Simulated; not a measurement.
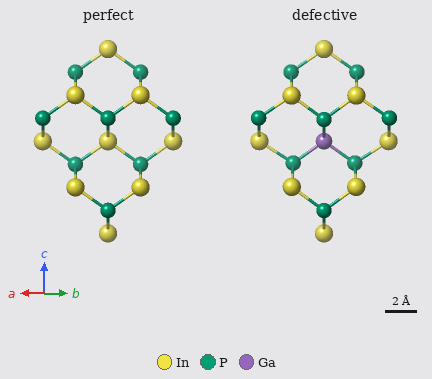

Left: perfect InP. Right: the same region with one point defect, after relaxing the atoms in a supercell of 32 sites. Style: ball-and-stick. Shown: the atoms within 6.0 Å of one point, in a slice 5.0 Å thick across the line of sight, along [110].

Level of theory: DFT PBE, scalar-relativistic, plane waves, PAW. Settings: plane-wave cutoff 420 eV; k-point mesh 2 × 2 × 2; occupations gaussian; smearing width 0.02 eV; mesh shifted by (0.5, 0.5, 0.5); no spin polarisation. The cell is small and the k-mesh coarse, so the numbers are rough. The axes drawn are those of the host's conventional cell.

Which defect is it?

Answer. An indium atom is replaced by gallium.

The charge state of the cell is 0.

What does the relaxation do around it?

Answer. In the host the In atom has 4 P at 2.58 Å; the Ga atom ends with 4 P at 2.44 Å. Of the host's atoms, a phosphorus atom moves furthest from its site, by 0.14 Å. Relaxing the atoms from the host's sites lowers the energy by 0.29 eV. At a tolerance of 0.02 Å the relaxed supercell has space group I-43m.

Wall-clock times with 32 atoms in the input, where recorded: PBE single point, 11 s on 4 threads of Arm Neoverse V2; PBE relaxation, 68 s on 4 threads of Arm Neoverse V1. This isn't a like-for-like benchmark. The machines were shared with other jobs. The program was a development build.
